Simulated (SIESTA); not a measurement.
System: Pd (space group Fm-3m).

Calculation (SIESTA 5.4.2): DFT in numerical atomic orbitals with pseudopotentials, no spin polarisation; energies at scaled volumes of the given cell, shape and fractions fixed, counted from the fit's minimum, third-order Birch-Murnaghan fit. All runs: no spin polarisation.

| setting | value |
| --- | --- |
| k mesh | 12×12×12 |
| occupations | Fermi–Dirac |
| smearing width | 0.05 eV |
| potentials | PseudoDojo 0.4 standard, converted to PSML, two zetas on semicore shells |

What does the calculation give for the pressure against volume, with one curve for each functional? The cases: PBEsol; PBE.

The fitted equilibrium volumes, smallest first, are PBEsol 14.573, PBE 15.391 Å³/atom. The fitted bulk moduli, smallest first, are PBE 155.3, PBEsol 196.6 GPa. For PBEsol, the pressure falls from 11.12 GPa at volume 13.865 Å³/atom to −11.15 GPa at 15.635 Å³/atom, and changes sign near 14.58 Å³/atom. For PBE, the pressure falls from 22.22 GPa at volume 13.865 Å³/atom to −2.34 GPa at 15.635 Å³/atom, and changes sign near 15.40 Å³/atom.

PBEsol:
| volume (Å³/atom) | pressure (GPa) |
| --- | --- |
| 13.865 | 11.12 |
| 14.160 | 6.23 |
| 14.455 | 1.81 |
| 14.750 | −2.43 |
| 15.045 | −5.72 |
| 15.340 | −8.50 |
| 15.635 | −11.15 |

PBE:
| volume (Å³/atom) | pressure (GPa) |
| --- | --- |
| 13.865 | 22.22 |
| 14.160 | 16.83 |
| 14.455 | 11.93 |
| 14.750 | 7.45 |
| 15.045 | 3.74 |
| 15.340 | 0.58 |
| 15.635 | −2.34 |

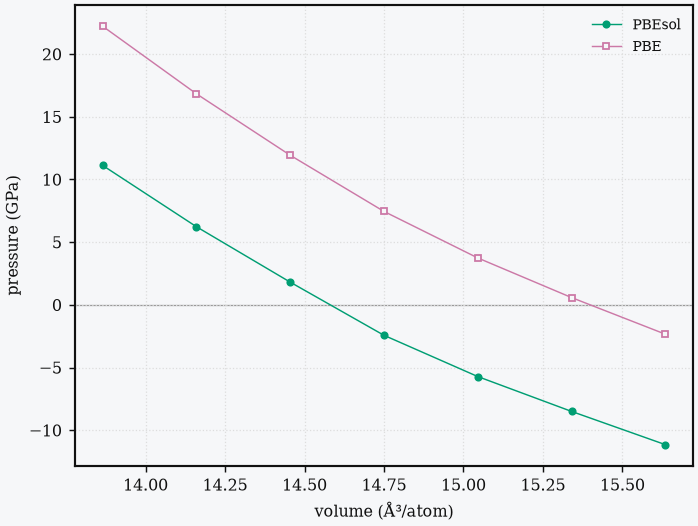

Keep in mind: mulliken charges mean little with such far-reaching orbitals.

Wall time of the runs: PBEsol single point (7 runs), 28 to 38 s each; PBE single point (7 runs), 35 to 54 s each; PBEsol equation of state, 3.9 min; PBE equation of state, 4.9 min. They ran on one thread of Arm Neoverse V1 or Arm Neoverse V2. The times give a sense of scale, and aren't a controlled comparison. The hosts were shared with other jobs, which can slow a run.
